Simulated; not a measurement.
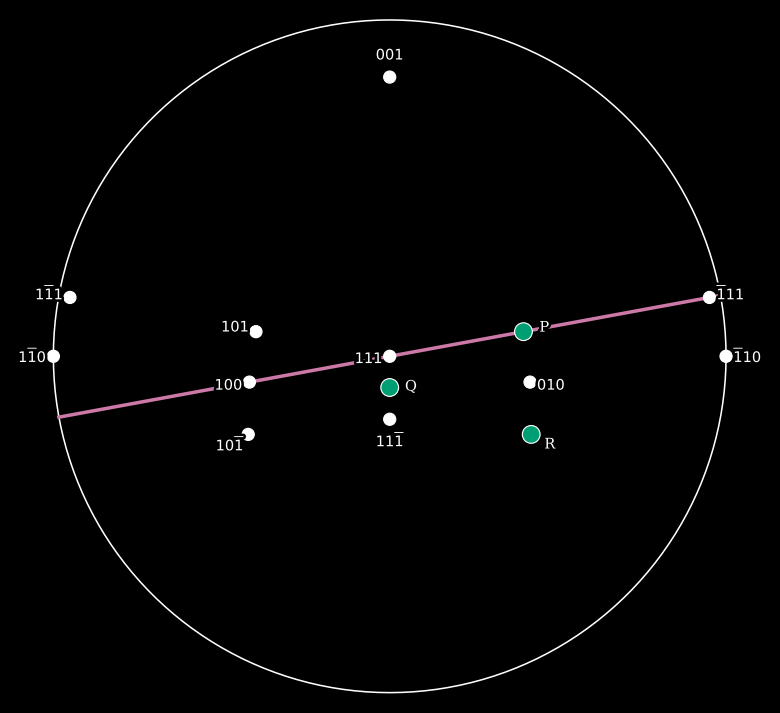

Crystal: NaI, the input geometry of an electronic-structure calculation (not necessarily at equilibrium). Stereographic projection of plane normals (upper hemisphere) centred on (1 1 1). All values are computed from the atomic coordinates in the standard setting (tolerance 0.002 Å).

a = 4.429 Å, b = 4.429 Å, c = 16.728 Å, α = 90.00°, β = 90.00°, γ = 90.00°.

> Index the poles marked P, Q, R.

P is (0 1 1), 44.0° from the centre; Q is (1 1 0), 10.6° from the centre; R is (0 1 −1), 51.3° from the centre.

> Which zone does the coloured great circle trace?

The zone [0 1 −1]: its poles satisfy k − l = 0.

> What is the angle between the normals of (1 0 −1) and (1 −1 0), and what are their d_hkl = 1/|g|?

46.9°; d = 4.281 Å and 3.132 Å.

Timing: the PBEsol single point behind this (16 atoms in its input) needed 0.95 s of wall time on 4 threads (processor not recorded). The program was a development build.
